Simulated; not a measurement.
Given this structure:

```
CELL_PARAMETERS angstrom
3.92870 0.00000 0.00000
0.00000 3.92870 0.00000
0.00000 0.00000 3.88980
ATOMIC_POSITIONS crystal
Pd 0.00000 0.00000 0.00000
Pd 0.50000 0.50000 0.00000
Pd 0.50000 0.00000 0.50000
Pd 0.00000 0.50000 0.50000
```

Q: Say what kind of structure these coordinates give.

A: The element is palladium. Strictly the space group is I4/mmm (No. 139, within 0.01 Å). It is a distorted form of a face-centred cubic structure, space group Fm-3m (No. 225) within 0.25 Å: face-centred cubic (Cu type). The cell holds four atoms. The neighbours of Pd are twelve Pd in a cuboctahedral arrangement at 2.76 to 2.78 Å. The bonds build a three-dimensional framework.

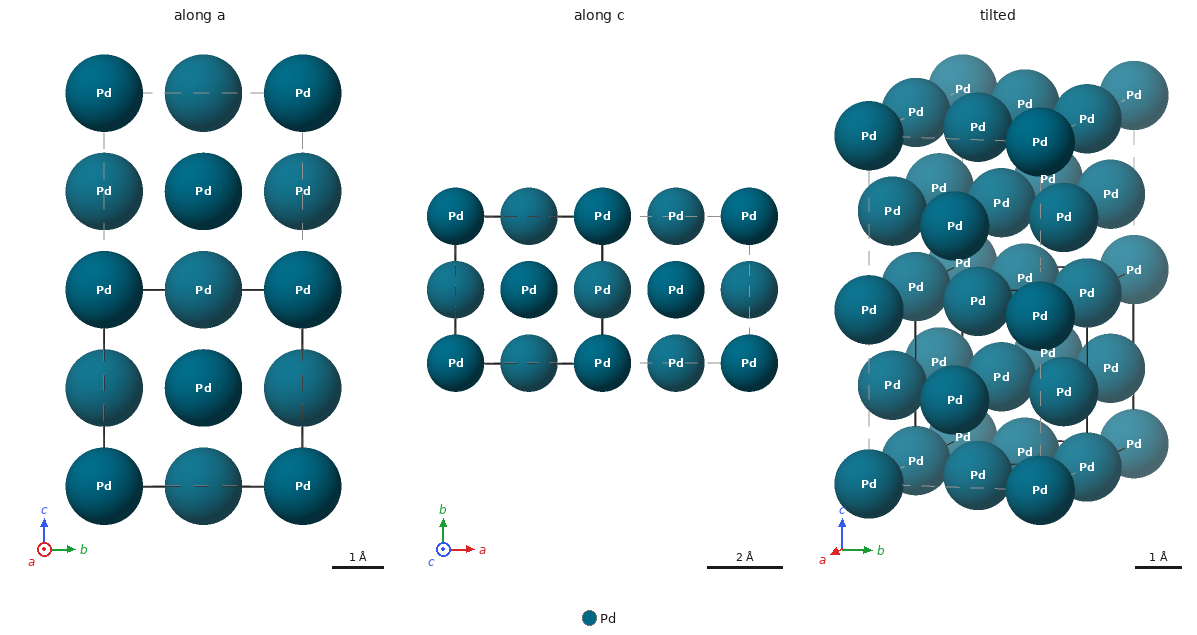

The figure gives a spheres-only picture of the atoms, viewed along the a axis, along the c axis and slightly off an axis. A block of 2×1×2 cells is shown, with one drawn cell (a repeat of the simulation cell) in solid outline. Colours: palladium blue.

Provenance: a structure as deposited in the Crystallography Open Database. The cell was then strained or its atoms displaced on purpose. An electronic-structure calculation with the program was run on it.

Run time: the run behind this took 36 s of wall time on one thread of Intel Xeon Platinum 8488C (Sapphire Rapids), with a peak memory of 0.75 GiB. The command was `dft run input.yaml --threads 1 --pin off --max-ram 3072MiB --backend cpu --events-out ev --progress --plain --runs-dir out`. The host was shared with other jobs. The program was a development build.
